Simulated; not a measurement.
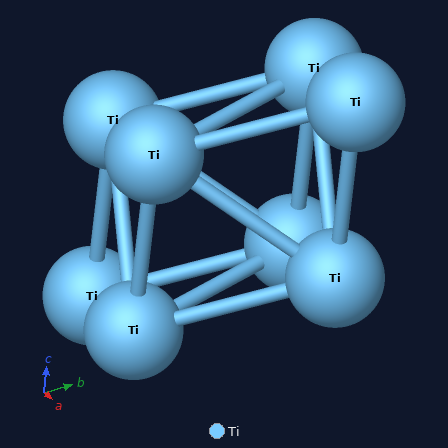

System: Ti, space group Fm-3m (No. 225). The picture shows the cell.

The given structure:
```xyz
1
Lattice="0.0000 2.0300 2.0300 2.0300 0.0000 2.0300 2.0300 2.0300 0.0000" Properties=species:S:1:pos:R:3 pbc="T T T"
Ti    0.0000    0.0000    0.0000
```

Computed with an electronic-structure code: biaxial strain in the xy plane and strain along z of a crystal, fractional coordinates fixed, by plane-wave density functional theory with PAW datasets, free energies less that of the undisturbed cell. Level: r2SCAN, no spin polarisation.

- wave cutoff: 500 eV
- k mesh: 20×20×20
- occupations: Gaussian
- smearing width: 0.15 eV
- k shift: (0, 0, 0) (mesh steps)
- start: as given

What does the calculation give for the map of the energy change over strain zz and strain xx = yy? The grid: strain zz −0.03, −0.015, 0, 0.015, 0.03 ; strain xx = yy −0.03, −0.015, 0, 0.015, 0.03.

At the origin a neighbouring grid point lies 8 meV/atom lower, so the given structure isn't at the minimum of this landscape. The energy change is least, −8 meV/atom, at strain zz of 0.015 and strain xx = yy of 0.015 (and at symmetry-related or equal points), and largest, 97 meV/atom, at strain zz of −0.03 and strain xx = yy of −0.03. Near the origin the softest direction lies along strain zz, turned by about 25° so that strain xx = yy takes the opposite sign; the curvature across the valley is 13.5 times that along it.

Energy change (meV/atom); rows strain xx = yy, columns strain zz:
|  | −0.03 | −0.015 | 0 | 0.015 | 0.03 |
| --- | --- | --- | --- | --- | --- |
| −0.03 | 97 | 73 | 53 | 37 | 24 |
| −0.015 | 52 | 34 | 20 | 10 | 3 |
| 0 | 21 | 9 | 0 | −5 | −7 |
| 0.015 | 3 | −4 | −8 | −8 | −5 |
| 0.03 | −4 | −6 | −5 | 0 | 7 |

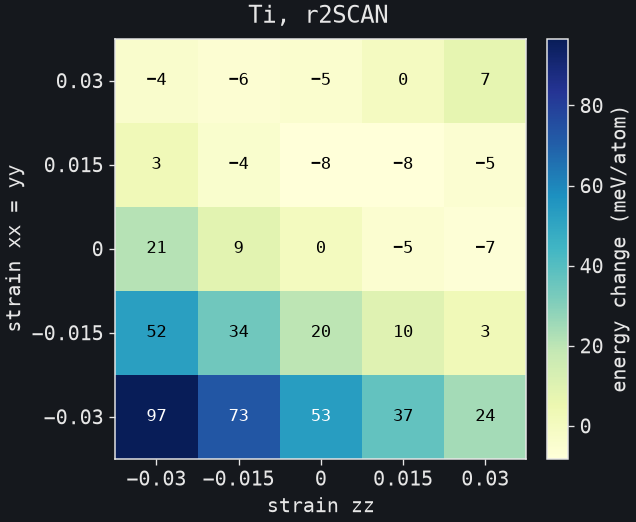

Caveats: reference crystal is not relaxed.

Time and hardware: 25 of the runs behind this (r2SCAN single point) took 5.6 to 15 s of wall time each (median 12 s), on one thread of Arm Neoverse V2. Launch command: `dft run input.yaml --threads 1 --pin off --max-ram 2560MiB --backend cpu --events-out ev --progress --plain --runs-dir out`. The hosts were shared with other jobs. The program was a development build.
